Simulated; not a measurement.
The structure in question:

```cif
data_structure
_symmetry_space_group_name_H-M 'P 1'
_symmetry_Int_Tables_number 1
_cell_length_a 3.8249
_cell_length_b 3.8249
_cell_length_c 26.1211
_cell_angle_alpha 90.000
_cell_angle_beta 90.000
_cell_angle_gamma 120.000
_cell_volume 330.95
loop_
_atom_site_label
_atom_site_type_symbol
_atom_site_fract_x
_atom_site_fract_y
_atom_site_fract_z
_atom_site_occupancy
Si1 Si 0.66667 0.33333 0.34968 1
Si2 Si 0.33333 0.66667 0.38018 1
Si3 Si 0.33333 0.66667 0.47074 1
Si4 Si 0.66795 0.33398 0.50174 1
Si5 Si 0.43347 0.21673 0.58639 1
Si6 Si 0.27110 0.63555 0.64281 1
C1 C 0.68248 0.34124 0.65032 1
```

**Work out the structure from the coordinates.**

Formula: Si6C. It has 7 atoms to the cell (6 Si, 1 C). Each C atom is coordinated by two Si in a bent arrangement at 1.86 to 1.96 Å. The contacts within bonding distance build Si6C layers parallel to (001).

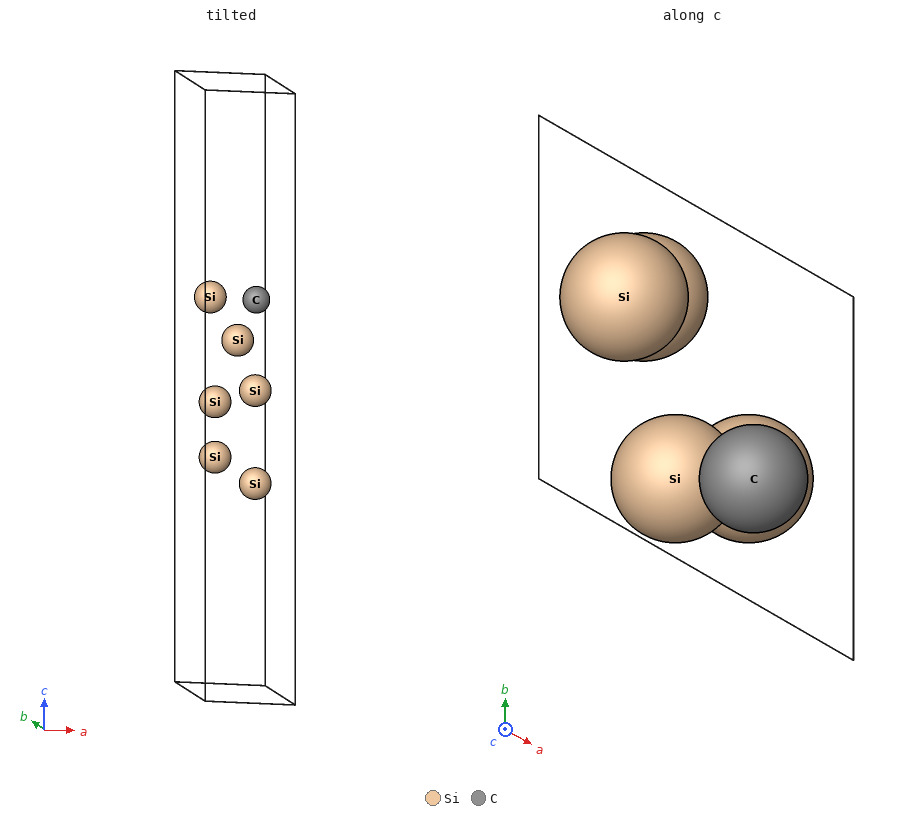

Structure drawing (spheres-only), viewed slightly off an axis and along the c axis. Lines trace the edges of the simulation cell. Colours: silicon light orange, carbon grey.

Starting structure: a structure based on an entry of the Materials Project, from which, or from its relaxed cell, a slab was cut and an adsorbate added. The atoms were relaxed in a fixed cell with DFT PBEsol, scalar-relativistic, plane waves, PAW, but for three held in place.

Some atoms or directions were held in place while the rest relaxed, and force components of up to 0.6 eV/Å remain.

The PBEsol relaxation behind this (7 atoms in its input) took 18 min (wall time) on 2 threads of Intel Xeon at 2.5 GHz (Skylake/Cascade Lake), with a peak memory of 1.1 GiB. Launch command: `dft run input.yaml --threads 2 --pin off --max-ram 5120MiB --backend cpu --events-out ev --progress --plain --runs-dir out`. The host was shared, and the program was a development build.
